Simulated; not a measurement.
System: NbRh, space group P4/mmm (No. 123).

The given structure:
```
CELL_PARAMETERS angstrom
2.84200 0.00000 0.00000
0.00000 2.84200 0.00000
0.00000 0.00000 3.80900
ATOMIC_POSITIONS crystal
Nb 0.00000 0.00000 0.00000
Rh 0.50000 0.50000 0.50000
```

Method: all atoms of one element of a crystal moved along a line, all else fixed, by plane-wave density functional theory with PAW datasets, free energies less that of the undisturbed cell, pressure positive in compression; scalar-relativistic. Level: r2SCAN, no spin polarisation.

```json
{"setting": "wave cutoff", "value": "500 eV"}
{"setting": "k mesh", "value": "16×16×12"}
{"setting": "occupations", "value": "Gaussian"}
{"setting": "smearing width", "value": "0.15 eV"}
{"setting": "k shift", "value": "(0, 0, 0) (mesh steps)"}
{"setting": "start", "value": "as given"}
{"setting": "moved element", "value": "Nb"}
{"setting": "direction", "value": "(-0.5132, -0.5132, -0.6879) (Cartesian unit vector)"}
```

The points at displacement −0.075, −0.025, 0.05 and 0.1 follow from computed ones by symmetry.

Predict the energy change, force along the direction (sum over moved atoms) and pressure against displacement. The displacement takes the values −0.1000, −0.0750, −0.0500, −0.0250, 0.0000, 0.0125, 0.0250, 0.0375, 0.0500, 0.0625, 0.0750, 0.0875, 0.1000 Å.

The energy change is 0.0339 eV/cell at displacement −0.1000 Å and 0.0339 eV/cell at 0.1000 Å; the lowest computed point is at displacement 0.0000 Å (0.0000 eV/cell), in a single well. The force along the direction (sum over moved atoms) falls from 0.68 eV/Å at displacement −0.1000 Å to −0.68 eV/Å at 0.1000 Å, and changes sign near 0.000 Å. The pressure goes from 4.746 GPa at displacement −0.1000 Å to 4.746 GPa at 0.1000 Å, not monotonically, with a low of 3.980 GPa at 0.0000 Å. The harmonic force constant k (E = k x²/2 near the start) is 6.75 eV/Å².

| displacement (Å) | energy change (eV/cell) | force along the direction (sum over moved atoms) (eV/Å) | pressure (GPa) |
| --- | --- | --- | --- |
| −0.1000 | 0.0339 | 0.68 | 4.746 |
| −0.0750 | 0.0190 | 0.51 | 4.409 |
| −0.0500 | 0.0084 | 0.34 | 4.170 |
| −0.0250 | 0.0021 | 0.17 | 4.027 |
| 0.0000 | 0.0000 | 0.00 | 3.980 |
| 0.0125 | 0.0005 | −0.08 | 3.992 |
| 0.0250 | 0.0021 | −0.17 | 4.027 |
| 0.0375 | 0.0047 | −0.25 | 4.087 |
| 0.0500 | 0.0084 | −0.34 | 4.170 |
| 0.0625 | 0.0132 | −0.42 | 4.278 |
| 0.0750 | 0.0190 | −0.51 | 4.409 |
| 0.0875 | 0.0260 | −0.60 | 4.566 |
| 0.1000 | 0.0339 | −0.68 | 4.746 |

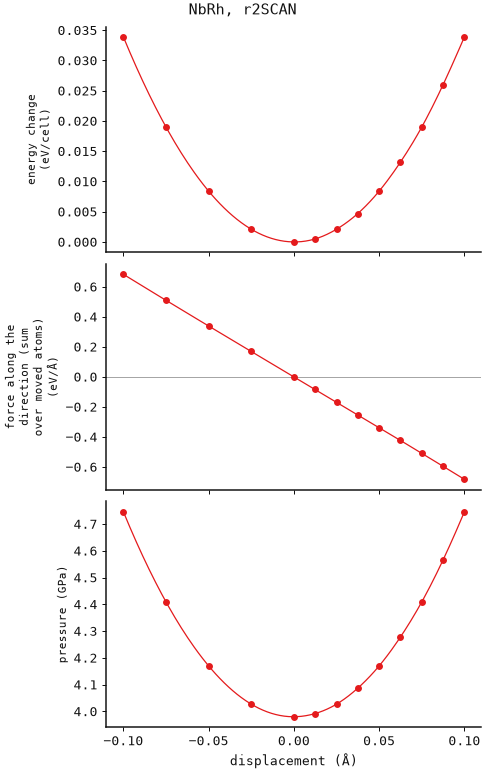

Keep in mind: reference crystal is not relaxed.

Time and hardware: 9 of the runs behind this (r2SCAN single point; inputs of 2 atoms) took 33 s to 2.2 min of wall time each (median 99 s), on one thread of Arm Neoverse V1. Launch command: `dft run input.yaml --threads 1 --pin off --max-ram 2560MiB --backend cpu --events-out ev --progress --plain --runs-dir out`. The hosts were shared, and the program was a development build.
